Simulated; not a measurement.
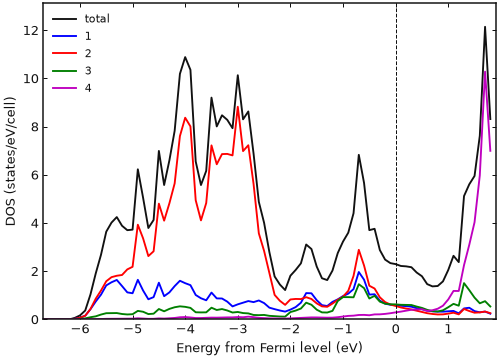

Density of states. Energies are counted from the Fermi level. The partial curves are projected on Löwdin-orthogonalised atomic shells.

System: ThPd₂Ge₂, space group I4/mmm, 5 atoms in the primitive cell; a = 4.295 Å, c = 10.104 Å (tetragonal axes).

Computed with an electronic-structure code: PBE, built-in PAW, spin-orbit coupling, no magnetisation, 9×9×9 k mesh in the self-consistent step, 420 eV cutoff, tetrahedron occupations.

> The numbered curves are projections. Which is which? The candidates: Ge p, Pd d, Th d, Th f.

1 is Ge p; 2 is Pd d; 3 is Th d; 4 is Th f.

> Metal or insulator, and how many states lie at the Fermi level?

It is a metal. The density of states at the Fermi level is about 2.3 per eV and cell (mean within 0.25 eV), or 0.46 per atom.

The density of states comes from the program's own step for it, whose mesh and broadening can differ from those of the self-consistent step. The cell's inner coordinates are idealised or old. The cell is at 5 GPa in this functional.

Cost: the run behind this (5 atoms in its input) took 6.9 min of wall time on 2 threads of Arm Neoverse V1, with a peak memory of 2 GiB. Command: `dft run input.yaml --threads 2 --pin off --max-ram 5120MiB --backend cpu --events-out ev --progress --plain --runs-dir out`. The host was shared with other jobs. The program was a development build.
